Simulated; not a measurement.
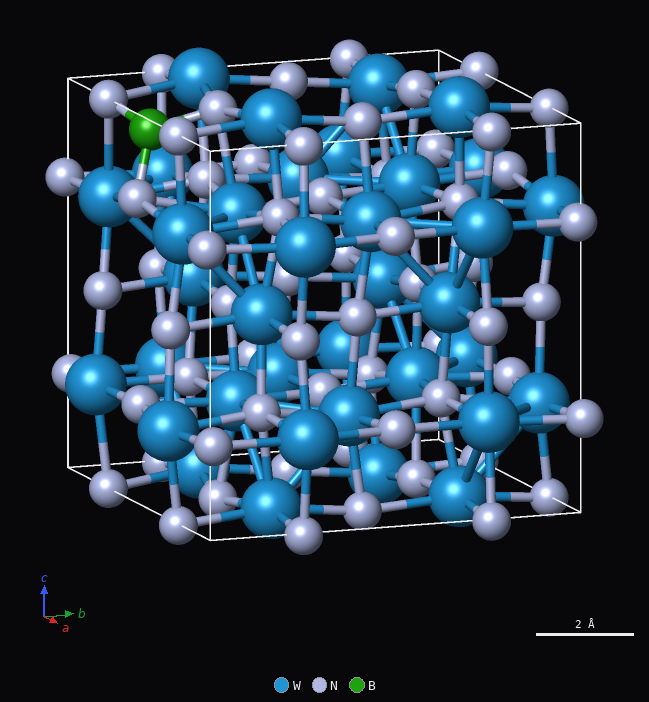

Figure 1. The input geometry (ball-and-stick view of the cell of the calculation, seen slightly off an axis).

**Single-point calculation of W$_{24}$BN$_{32}$ (part 1 of 3)**

System: W$_{24}$BN$_{32}$ (defect cell, 57 atoms in the cell).
Method: DFT PBE, scalar-relativistic, plane waves, PAW, spin-polarised.

The structure derives from an entry of the Crystallography Open Database.

**Output**
```
Engine: dft, aarch64-unknown-linux-gnu
Pseudopotentials: kind: paw
Pseudopotential: W, paw, valence charge 14, recommended cutoff 420 eV (normal), W.paw
Pseudopotential: N, paw, valence charge 5, recommended cutoff 420 eV (normal), N.paw
Pseudopotential: B, paw, valence charge 3, recommended cutoff 420 eV (normal), B.paw
Functional definition: PBE
  parameter kappa = 0.804
  parameter beta = 0.06672455060314922
  exchange = pbe_x(kappa = kappa, mu = beta*pi^2/3)
  correlation = pbe_c(beta = beta)
Crystal: 57 atoms, lattice volume = 560.291 Å³
Basis set: ecut = 420 eV, 11019 PW (Γ), exchange–correlation on 120×120×120 points (8 copies of the dense FFT grid, shifted against one another)
Bands: 308, of which v1, the nominal top of the filled ones, is band 250 counted from 1 (249 counted from 0)
Symmetry: 1 space group operations
Space group: P1 (ITA 1), of the structure as read, at distance tolerance 8.2e-5 Å
Magnetic group: BNS 1.1 (UNI 1), of the structure as read, at distance tolerance 8.2e-5 Å
k-points: 8
Non-local potential: W, projectors of the file, l = 0: 3, l = 1: 2, l = 2: 2, l = 3: 1
Non-local potential: N, projectors of the file, l = 0: 2, l = 1: 2, l = 2: 1
Non-local potential: B, projectors of the file, l = 0: 2, l = 1: 2, l = 2: 1
PAW form: soft (Blöchl's): semilocal exchange-correlation on the pseudo side does not see the compensation charge
PAW one-centre angular grid: W, 590 points (default); XC on 64 Gauss nodes
PAW one-centre angular grid: N, 110 points (default); XC on 64 Gauss nodes
PAW one-centre angular grid: B, 110 points (default); XC on 64 Gauss nodes
Initial density: superposition of atomic densities (chi_scale 0.1, normalization cell, long waves kept (reshape's long-wave potential 0.06 eV rms))
Starting moments: Σ|m| = 1.4 μB on 7 of 57 sites
Initial wavefunctions: pseudopotential atomic-orbital guess
Functional: x = pbe(κ = 0.804, μ = 0.2195149727645171), c = pbe(β = 0.06672455060314922)
SCF iter   1: F=—  HF=-261680.164910 eV  |F-HF|=—  |Δ(HF+E_count)|=         —  Δρ=7.82e-2 (↑7.70e-2 ↓7.82e-2)  dr2=1.53e2  dr2_m=1.26e-1  M=0.040 μB ∫|m|=0.146 μB  β_m=0.30  ethr=3.10e-3  ⟨swp⟩=6.8  Hψ=18178  notcnv=0  defer=318
Mixer restart at iter 1: flushing history
preconditioner: auto → Kerker (q_TF=auto, 2.676 Å⁻¹)  [metal: Δε(μ)=0.029 eV  Ē_g=10.987 eV  σ=0.050 eV  W_gap=0.32  n_scr=178 (ndim 8)  ℏωp=27.5 eV  f_vac=0.000  D(μ)=12.38/eV (n_scr^D=80)]
spin=Collinear: Kerker preconditioning applied to the charge; magnetization (m = ρ↑ − ρ↓) channel mixes plain (no charge-response kernel on spin).
SCF iter   2: F=—  HF=-261670.461304 eV  |F-HF|=—  |Δ(HF+E_count)|=    9.70e0  Δρ=4.22e-2 (↑4.07e-2 ↓4.22e-2)  dr2=4.19e1  dr2_m=6.38e-2  M=0.029 μB ∫|m|=0.129 μB  β_m=0.45  ethr=3.10e-3  ⟨swp⟩=3.0  Hψ=8299  notcnv=0  defer=830
SCF iter   3: F=—  HF=-261681.072573 eV  |F-HF|=—  |Δ(HF+E_count)|=    1.06e1  Δρ=1.63e-2 (↑1.54e-2 ↓1.63e-2)  dr2=4.98e0  dr2_m=9.58e-3  M=0.015 μB ∫|m|=0.068 μB  β_m=0.72  ethr=3.10e-3  ⟨swp⟩=3.0  Hψ=7841  notcnv=0  defer=842
SCF iter   4: F=—  HF=-261683.549041 eV  |F-HF|=—  |Δ(HF+E_count)|=    2.48e0  Δρ=4.51e-3 (↑4.51e-3 ↓4.50e-3)  dr2=7.73e-1  dr2_m=8.32e-5  M=0.003 μB ∫|m|=0.015 μB  β_m=0.86  ethr=9.97e-4  ⟨swp⟩=2.6  Hψ=8065  notcnv=0  defer=832
SCF iter   5: F=—  HF=-261683.413259 eV  |F-HF|=—  |Δ(HF+E_count)|=   1.36e-1  Δρ=2.07e-3 (↑2.06e-3 ↓2.07e-3)  dr2=1.92e-1  dr2_m=6.57e-6  M=0.000 μB ∫|m|=0.003 μB  β_m=0.84  ethr=1.55e-4  ⟨swp⟩=2.4  Hψ=7585  notcnv=0  defer=832
SCF iter   6: F=—  HF=-261683.463690 eV  |F-HF|=—  |Δ(HF+E_count)|=   5.04e-2  Δρ=9.30e-4 (↑9.30e-4 ↓9.27e-4)  dr2=3.73e-2  dr2_m=1.28e-7  M=0.000 μB ∫|m|=0.001 μB  β_m=0.88  ethr=3.86e-5  ⟨swp⟩=2.0  Hψ=7300  notcnv=0  defer=832
SCF iter   7: F=—  HF=-261683.463070 eV  |F-HF|=—  |Δ(HF+E_count)|=   6.20e-4  Δρ=4.56e-4 (↑4.55e-4 ↓4.56e-4)  dr2=9.68e-3  dr2_m=2.03e-7  M=0.000 μB ∫|m|=0.001 μB  β_m=0.94  ethr=7.47e-6  ⟨swp⟩=2.0  Hψ=7158  notcnv=0  defer=832
SCF iter   8: F=—  HF=-261683.464988 eV  |F-HF|=—  |Δ(HF+E_count)|=   1.92e-3  Δρ=2.49e-4 (↑2.49e-4 ↓2.49e-4)  dr2=2.16e-3  dr2_m=3.12e-8  M=-0.000 μB ∫|m|=0.000 μB  β_m=0.90  ethr=1.94e-6  ⟨swp⟩=2.0  Hψ=7258  notcnv=0  defer=832
SCF iter   9: F=—  HF=-261683.465197 eV  |F-HF|=—  |Δ(HF+E_count)|=   2.09e-4  Δρ=1.10e-4 (↑1.10e-4 ↓1.10e-4)  dr2=3.28e-4  dr2_m=1.43e-8  M=-0.000 μB ∫|m|=0.000 μB  β_m=0.91  ethr=4.32e-7  ⟨swp⟩=2.0  Hψ=7330  notcnv=0  defer=832
SCF iter  10: F=—  HF=-261683.465250 eV  |F-HF|=—  |Δ(HF+E_count)|=   5.29e-5  Δρ=3.67e-5 (↑3.67e-5 ↓3.65e-5)  dr2=4.06e-5  dr2_m=7.24e-10  M=-0.000 μB ∫|m|=0.000 μB  β_m=0.95  ethr=6.58e-8  ⟨swp⟩=2.0  Hψ=7226  notcnv=0  defer=832
SCF iter  11: F=—  HF=-261683.463605 eV  |F-HF|=—  |Δ(HF+E_count)|=   1.64e-3  Δρ=2.11e-5 (↑2.11e-5 ↓2.11e-5)  dr2=1.22e-5  dr2_m=9.61e-11  M=-0.000 μB ∫|m|=0.000 μB  β_m=0.86  ethr=8.13e-9  ⟨swp⟩=3.0  Hψ=8602  notcnv=0  defer=832
SCF iter  12: F=—  HF=-261683.463605 eV  |F-HF|=—  |Δ(HF+E_count)|=   4.14e-7  Δρ=7.25e-6 (↑7.25e-6 ↓7.22e-6)  dr2=1.04e-6  dr2_m=2.96e-11  M=-0.000 μB ∫|m|=0.000 μB  β_m=0.93  ethr=2.45e-9  ⟨swp⟩=2.0  Hψ=7232  notcnv=0  defer=832
SCF iter  13: F=—  HF=-261683.463605 eV  |F-HF|=—  |Δ(HF+E_count)|=   3.01e-7  Δρ=2.69e-6 (↑2.68e-6 ↓2.69e-6)  dr2=2.34e-7  dr2_m=4.83e-12  M=-0.000 μB ∫|m|=0.000 μB  β_m=0.91  ethr=2.09e-10  ⟨swp⟩=2.0  Hψ=7245  notcnv=0  defer=832
SCF iter  14: F=-261683.463605 eV  HF=-261683.463605 eV  |F-HF|=2.80e-8  |Δ(HF+E_count)|=   2.81e-8  Δρ=1.27e-6 (↑1.27e-6 ↓1.27e-6)  dr2=5.52e-8  dr2_m=7.71e-13  M=-0.000 μB ∫|m|=0.000 μB  ethr=2.00e-11  ⟨swp⟩=12.2  Hψ=26768  notcnv=0
SCF 1 converged in 14 iterations: F = -261683.463605 eV  dr2 = 5.52e-8
  greatest PAW one-centre occupation: 1.000 electrons in one spin orbital (limit 2), on the W atom at site 7 (counted from 0), in its partial waves of l = 0
```

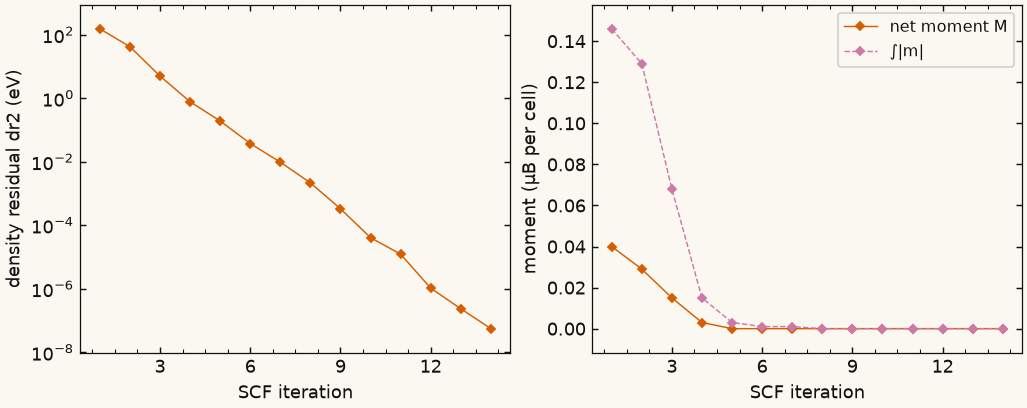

Figure 2. Convergence of the self-consistent field: density residual dr2 and magnetic moment against the SCF iteration. The residual falls at every step. The net moment stays at 0.0 μB per cell, and ∫|m| falls to zero.

```
WARN: the starting moments were not kept: the SCF closed with an absolute magnetisation of 3.8e-6 μB, where they sum to 1.4 μB in size (7 sites). That is at most 0.1 of that sum. Measured as dr2_m measures the in/out step, that magnetisation stands 3.4e-13 eV from none, at or under the dr2_threshold of 1.0e-7 eV: it is no larger than a step whose dr2_m would equal this threshold. The system may hold no moment; this SCF shows only that its start led to no more than that. To try another start: raise the starting moments (crystal.atoms[].spin, magnetization.per_species, magnetization.initial_magnetization, or on a non-collinear deck that types none of these the spinor_matrix: blocks that start its atoms; where the total moment is fixed, keep their sum and leave initial_magnetization as it is; typed ones take the place of any that the run laid by itself, positive ones on a crystal's lanthanoids without a Hubbard term where scf.initial_density.shell_occupations: [] is typed) or, if the notice of its spin-set hold's release reads "site moments contracting" or "site moments show no strong build", lengthen the hold (scf.mixing.spin_hold: { on: { confirm: 4 } }). Each may lead to a state that holds a moment. A second SCF, from the converged charge density, with the starting moments and any scf.initial_density.shell_occupations laid on it anew, would have followed, and was not run: the deck does not ask for one (magnetization.retry_lost_moments is false, the default). To let it run, set magnetization.retry_lost_moments: true and run the deck again, where that key's refused combinations let it; where memory then withholds it, that run's warning says so.
SCF converged after 14 iterations
Magnetization: -0.0000 μB (249.5000 up, 249.5000 down)
Absolute magnetization: 0.0000 μB (∫|ρ↑−ρ↓|, with the PAW one-centre terms)
Spin contamination: 0.0000 ħ² per cell (⟨S²⟩ above its minimum at these occupations)
Per-site moments (μB) at R_I (Å): [(-1.869807553490605e-8, 0.8029900644613179), (-3.1047084222277897e-8, 0.8434726479075538), (-1.855384943826835e-8, 0.817769414555893), (-1.1288516540298222e-8, 0.8379367998073244), (5.684915362750906e-8, 0.838718576989543), (2.7734065762479643e-8, 0.842319104580054), (-1.7495925481173817e-8, 0.8342734561864945), (3.2993374050420454e-9, 0.8375666409715209), (1.4881439562382518e-8, 0.8483544475872167), (-8.588693453927426e-9, 0.8427127719481259), (-2.121145752396403e-8, 0.8415802713519587), (-5.3606648826587774e-8, 0.8395237843529221), (-1.7827256394703398e-7, 0.8363080876664105), (-1.8386825320974074e-7, 0.8194347372235585), (-2.3058225938240485e-8, 0.8432306462285871), (-1.590680626166457e-8, 0.8304387426198131), (-4.759449073172557e-8, 0.8117164979010328), (-1.1122828110292694e-9, 0.8067960998816067), (-7.419152175691709e-8, 0.836475566166297), (-1.5018742618070278e-7, 0.8433099834648902), (-4.768609920291974e-8, 0.8466155449500623), (1.3802958838467951e-8, 0.8372239145721633), (8.226359003161047e-9, 0.8360727450278512), (-1.7995753173715858e-8, 0.8376692759199755), (-7.077952275738561e-9, 0.8428026925660164), (-8.134820931326782e-10, 0.8564244991485315), (4.287338494226927e-9, 0.847131890614122), (9.69314915190638e-11, 0.8520471999299181), (-4.010469832924353e-9, 0.8466463758647502), (1.4265645213924872e-9, 0.8468588014639999), (-5.769888251121818e-10, 0.8517496093980084), (-3.984049743277333e-11, 0.8515500822622457), (3.051788470761521e-8, 0.6017876809054332), (-3.64464305466339e-9, 0.8084540813803163), (1.637485375403669e-8, 0.8029900644613179), (5.4215391186367394e-8, 0.8547511016228054), (1.354759620378601e-7, 0.8342734561864945), (-1.952557738422044e-8, 0.8372239145721633), (-2.667673476122567e-8, 0.8398864086311558), (2.1650814468468453e-8, 0.8375666409715209), (-9.22702699165599e-9, 0.819264181637186), (3.0823832191162615e-9, 0.84312938428899), (-7.17897168429336e-9, 0.849371468984268), (1.058023277933252e-8, 0.8429644173763), (2.9466703074776988e-8, 0.6066886316622754), (5.169457151906225e-8, 0.8209083036718402), (1.7762496058451308e-7, 0.8417800669232277), (-2.1658153416540823e-8, 0.8379367998073244), (-1.6395282786717534e-8, 0.8415802713519587), (-2.5580568743742266e-8, 0.8067960998816067), (8.169166889141758e-9, 0.836475566166297), (3.355505682010875e-8, 0.8376692759199755), (1.67133953636831e-7, 0.8451352709277338), (3.4430841806773496e-8, 0.6096108325284456), (2.5382804587819746e-8, 0.8360727450278512), (5.399667798641467e-8, 0.8194347372235585), (1.8538678517839804e-8, 0.6017876809054332)]
Free energy (F): -261683.463605 eV
Harris-Foulkes:  -261683.463605 eV  (|F-HF|=2.80e-8)
Internal energy: -261683.448207 eV  (E = F + TS)
E sigma→0 (E₀):  -261683.455906 eV
Entropy (-TS):   -0.015398 eV (-0.270 meV/atom)
Fermi energy:    20.181409 eV
--- Per-component energies (eV) ---
  E_band       = -1545.346299
  E_kinetic    = 15275.561013
  E_local      = -22673.413623  (includes V_loc(G=0)·N_el)
  E_nonlocal   = 1481.471416
  E_hartree    = 8147.195778
  E_xc         = -8420.967299
  E_vxc        = -8293.361142  (∫ρ·V_xc dr)
  E_paw        = -209665.461894  (= ΣΔE_a)
  E_vpaw       = -3630.000877  (= ΣTr[D̂ρ^β])
  E_aug_tail   = 0.001935  (compensation charges beyond the density's cutoff)
  E_ewald      = -45827.835534
  E_smearing   = -0.015398  (= −TS)
  E_closure    = 0.000000  (closes the sum)
  Σ components = -261683.463605   (vs F -261683.463605, Δ=0.00e0)
--- Forces (eV/Å), atoms counted from 1 ---
  atom   1  W      0.01490898    -0.00486122    -0.00823800
  atom   2  W     -0.00048003     0.00330918    -0.01464937
  atom   3  W      0.00426915     0.00285076    -0.00564471
  atom   4  W      0.00165333    -0.00034089    -0.01990025
  atom   5  W     -0.00304069    -0.00418819    -0.00376386
  atom   6  W      0.00194207    -0.00340269     0.00661447
  atom   7  W      0.00285732    -0.00476109     0.01041518
  atom   8  W      0.00661426    -0.00831899     0.00099487
  atom   9  W      0.00694214     0.00248080     0.00420721
  atom  10  W     -0.02020424     0.00917561     0.00305696
  atom  11  W     -0.00476108     0.00256113    -0.00270548
  atom  12  W     -0.00386335    -0.00033848     0.00507140
  atom  13  W     -0.01447563    -0.00496249    -0.00851648
  atom  14  W      0.00693078     0.00015454     0.00060220
  atom  15  W     -0.01259792    -0.00090235     0.01403287
  atom  16  W     -0.00995266    -0.00621210     0.01143094
  atom  17  W      0.00053928    -0.00161512    -0.00659361
  atom  18  W      0.00619911    -0.01565481     0.00431039
  atom  19  W     -0.00146370     0.00160321    -0.00051204
  atom  20  W     -0.00670257    -0.00226548    -0.00494020
  atom  21  W     -0.00259609    -0.02006285     0.00712030
  atom  22  W      0.00294229     0.02300478    -0.00962386
  atom  23  W      0.00383779    -0.00654551    -0.00288896
  atom  24  W     -0.01062255     0.00248195     0.00069076
  atom  25  N     -0.00002985     0.00097184    -0.00295408
  atom  26  N     -0.00425901    -0.00137207    -0.00167274
  atom  27  N      0.00109380     0.00640803    -0.00828431
  atom  28  N      0.00055134    -0.00201499    -0.00929336
  atom  29  N      0.00149125     0.00509006     0.00245479
  atom  30  N      0.00198390    -0.00590033     0.00306775
  atom  31  N      0.00058130     0.00528498     0.00445749
  atom  32  N     -0.00064186     0.00467486     0.00747054
  atom  33  N     -0.00394609     0.00412340    -0.00092166
  atom  34  N      0.00136062    -0.00098127     0.00658650
  atom  35  N     -0.00007075    -0.00269494     0.00658388
  atom  36  N      0.00239523     0.00124038    -0.00023306
  atom  37  N      0.00524563     0.00339178    -0.00829069
  atom  38  N      0.00079883    -0.00221150    -0.00771114
  atom  39  N      0.00306758     0.00577466     0.00089005
  atom  40  N     -0.00045940    -0.00096580    -0.00479034
  atom  41  N      0.00345287    -0.00059557     0.00366555
  atom  42  N      0.00107064     0.00012727     0.00772079
  atom  43  N      0.00511325    -0.00038543     0.00402466
  atom  44  N      0.00980356     0.00387495    -0.00465310
  atom  45  N      0.00225078    -0.00115804     0.00856883
  atom  46  N      0.00226408     0.00363583    -0.00299876
  atom  47  N      0.00597535    -0.00619148     0.00278370
  atom  48  N      0.01025717     0.00251131     0.00142594
  atom  49  N     -0.00589996    -0.00907879    -0.00178665
  atom  50  N     -0.00454979     0.00597612     0.00138337
  atom  51  N     -0.00279395     0.00434397     0.00273147
  atom  52  N      0.00156504     0.00573676    -0.00027118
  atom  53  N     -0.00076492    -0.00432996     0.00009165
  atom  54  N     -0.00114506     0.00315264     0.00058114
  atom  55  N     -0.00326922     0.00446193     0.00247158
  atom  56  N     -0.00084192     0.00589503     0.00199586
  atom  57  B     -0.00057010    -0.00194155     0.00436990
  max |Σ_I F_I| component: 4.38e-5 eV/Å
--- Band table (eV; the first three rows and the last of 16) ---
  k-point 0 ↑: bands = ["-55.0504", "-55.0269", "-55.0202", "-55.0132", "-54.9922", "-54.9756", "-54.9493", "-54.9474", "-54.9467", "-54.9257", ... 98 levels left out ..., "3.8563", "3.9610", "3.9675", "4.0477", "4.0610", "4.1979", "4.2778", "4.4046", "4.4622", "4.5235", "4.6084", "4.9537", "4.9938", "5.0587", "5.1523", "5.2844", "5.3492", "5.7067", "5.7445", "5.7761", "9.6936", "9.7567", "9.8172", "10.4293", "10.4573", "10.4966", "10.5578", "10.5870", "10.6645",
      "11.0467", "11.2149", "11.2449", "11.5039", "11.6045", "11.6647", "11.8878", "12.0391", "12.1229", "12.2285", "12.2969", "12.3248", "12.3892", "12.5236", "12.6569", "12.6965", "12.7228", "12.7535", "12.7909", "12.8727", "12.9142", "12.9650", "12.9916", "13.0140", "13.0910", "13.1223", "13.1603", "13.1814", "13.2141", "13.2579", "13.3001", "13.3411", "13.3485", "13.4029", "13.4217", "13.4519", "13.4681", "13.4874", "13.5576", "13.6044",
      "13.6185", "13.7021", "13.7631", "13.8538", "13.9138", "13.9995", "14.1313", "14.1608", "14.2027", "14.3612", "14.4259", "14.5146", "14.7813", "14.8143", "14.8760", "14.9064", "15.0219", "15.0871", "15.1943", "15.2437", "15.2537", "15.4048", "15.4211", "15.4830", "15.6205", "15.6589", "15.9262", "16.1279", "16.1766", "16.2467", "16.2541", "16.4162", "16.4711", "16.5080", "16.5645", "16.6461", "16.6974", "16.8003", "16.8185", "16.8678",
      "16.9023", "17.0026", "17.1082", "17.1355", "17.1737", "17.4197", "17.5012", "17.8170", "17.9379", "18.0178", "18.2804", "18.4868", "18.5189", "18.5945", "18.6520", "18.6855", "18.7375", "18.7711", "18.8222", "18.9822", "19.0422", "19.1209", "19.2773", "19.3519", "19.5436", "19.6186", "19.6414", "19.7005", "19.7647", "19.7958", "19.9151", "20.0026", "20.0504", "20.1848", "20.3336", "20.5127", "20.9136", "20.9434", "21.0061", "21.1431",
      "21.2319", "21.2669", "21.3413", "21.3812", "21.4280", "21.5037", "21.5583", "21.7542", "21.8137", "21.8934", "21.9831", "22.1193", "22.2129", "22.2265", "22.2882", "22.3506", "22.3680", "22.3830", "22.4573", "22.5663", "22.6164", "22.6721", "22.6898", "22.7288", "22.7636", "22.8225", "22.8324", "22.9458", "22.9526", "22.9762", "23.0970", "23.1457", "23.1893", "23.2333", "23.2538", "23.2790", "23.2954", "23.3534", "23.3579", "23.3870",
      "23.4307", "23.4672", "23.5413", "23.5953", "23.6360", "23.7014", "23.7496", "23.7948", "23.9001", "23.9185", "23.9578"]
```

Timing: the run behind this (57 atoms in its input) took 5.2 min (wall time) on 8 threads of Arm Neoverse N1, with a peak memory of 6.5 GiB. The command was `dft run input.yaml --threads 8 --pin off --max-ram 16384MiB --backend cpu --events-out ev --progress --plain --runs-dir out`. The host was shared with other jobs. The program was a development build.
